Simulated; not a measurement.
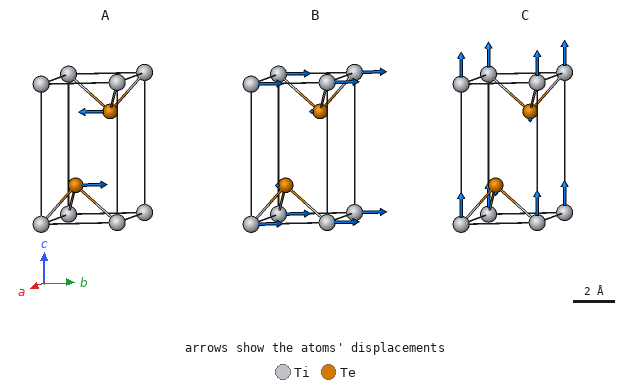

Modes of a crystal of TiTe$_{2}$, space group P-3m1 (No. 164), at the zone centre (one member of each degenerate set). Displacements are drawn as blue arrows; their common scale and sign are arbitrary. Style: ball-and-stick. Shown: the cell of the calculation, slightly off an axis.

Method: DFT PBE, scalar-relativistic, plane waves, PAW.

The frequencies depend somewhat on the k-mesh and the smearing.

**Give the symmetry species and the selection rules of each.**

A is E_g, Raman-active by symmetry (94 cm⁻¹). B is E_u, infrared-active by symmetry (162 cm⁻¹). C is A₂u, infrared-active by symmetry (255 cm⁻¹). The crystal has a centre of inversion, so no mode is both. In a metal the free carriers screen the infrared response.

Limits of the set-up: without a dispersion correction the spacing of layers or molecules that only dispersion holds together is unreliable.

The PBE phonon run behind this needed 9.3 min (wall time) on one thread of Intel Xeon Platinum 8259CL (Skylake/Cascade Lake), with a peak memory of 2.3 GiB. The host was shared, and the program was a development build.
